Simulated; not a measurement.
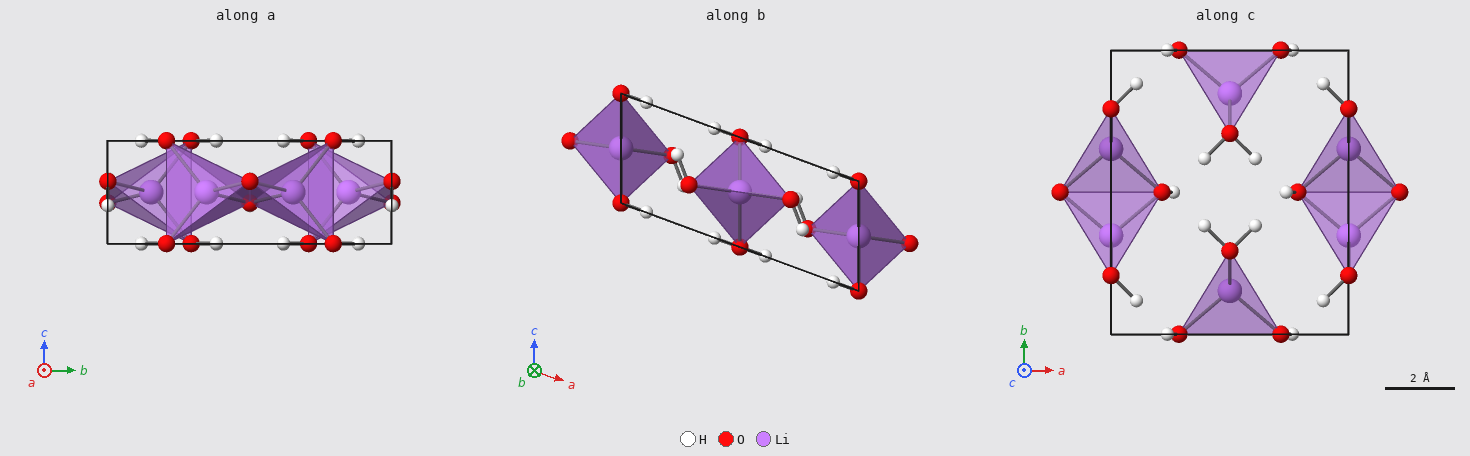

Polyhedral drawing of the structure, looking along the a axis, along the b axis and along the c axis. The box is the conventional unit cell; atoms on or close to its faces, edges and corners are drawn wherever they repeat. A few atoms beyond the faces are included.

The composition is LiH3O2.

Which atoms are bonded to H?

Answer. One O at about 0.9 to 1.1 Å.

To which atoms is each Li bonded?

Answer. Each Li has four O in a distorted tetrahedral arrangement at about 2.0 Å.

Does the bonding give isolated units, chains, sheets or a framework?

Answer. The bonds build LiH3O2 chains along [001].

How are the polyhedra built and linked?

Answer. The polyhedra are LiO4 tetrahedra; they share corners and edges.

Provenance: a structure as deposited in the Crystallography Open Database. Earlier steps of the study may have refined or changed the cell and positions. It went into a calculation with the program.

At this level of theory the cell isn't at rest (force components up to 3.0 eV/Å), so its distances can differ from those at equilibrium, the more so the softer the solid.

Run time: the run behind this (12 atoms in its input) took 2.5 s of wall time on 2 threads of Intel Xeon Platinum 8559C (Emerald Rapids), with a peak memory of 0.41 GiB. The host was shared, so the time is rough. The program was a development build.
